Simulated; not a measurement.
Input file:

```
crystal:
  lattice:
    - [3.1277072714, 0.0, 0.0]
    - [-1.5638536357, 2.7086739526, 0.0]
    - [0.0, 0.0, 5.3909358698]
  atoms:
    - { symbol: Hf, position: [0.6666666667, 0.3333333333, 0.75] }
    - { symbol: Hf, position: [0.3333333333, 0.6666666667, 0.25] }
    - { symbol: "N", position: [0.0, 0.0, 0.0] }
    - { symbol: "N", position: [0.0, 0.0, 0.5] }
basis:
  ecutwfc: 420
kpoints:
  mp_grid: { grid: [12, 12, 6] }
hamiltonian:
  xc: pbesol
scf:
  occupations: { method: gaussian, width: 0.15 }
output:
  forces: true
  stress: true
  eigenvalues: true
  write_density: true
  write_potential: true
  elf: true
  volumetric_format: npy
```

Command:

```sh
dft run input.yaml --threads 2 --pin off --max-ram 5120MiB --backend cpu --events-out ev --progress --plain --runs-dir out
```

Below, planes, directions and counts refer to the conventional cell (a = 3.13 Å, b = 3.13 Å, c = 5.39 Å, α = 90.00°, β = 90.00°, γ = 120.00°).

Space group P6₃/mmc; a cell that goes back to a database of computed crystals (as listed there, or changed since), not necessarily the ambient phase.

The calculation used an electronic-structure code, DFT PBEsol, scalar-relativistic, plane waves, PAW.

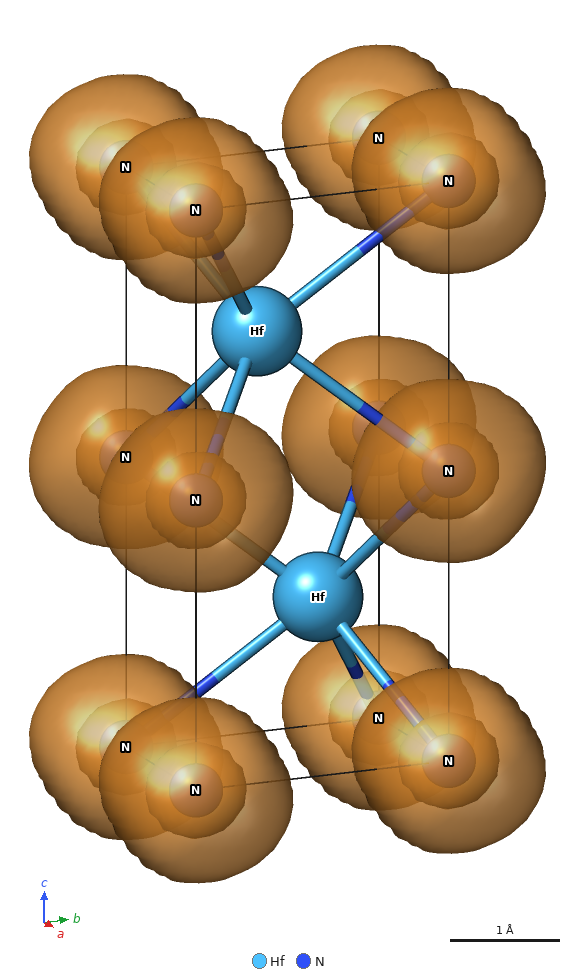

HfN. Isosurface of the ELF at 0.7 (orange), seen slightly off an axis. Core shells and regions of very low density are left out. Sticks mark near contacts.

In a PAW calculation such maps are meaningful between the atoms, not at the nuclei.

Where are the electrons localised?

The ELF exceeds this value in two regions wrapped around N (the valence shell of each), counted in one cell of 4 atoms. Any copies at cell faces, edges or corners count once. Profiles from the grid: Hf–N (2.25 Å): the ELF peaks at about 0.80 in the valence shell of N, 0.6 Å from its nucleus, and is about 0.20 at the midpoint: no localised pair shows between them. Hf–Hf (3.13 Å): the ELF is about 0.15 at the midpoint; no localised pair shows between them.

Cost: the PBEsol single point behind this (4 atoms in its input) took 5 s (wall time) on 2 threads of Arm Neoverse V2, with a peak memory of 0.4 GiB. The host was shared with other jobs. The program was a development build.
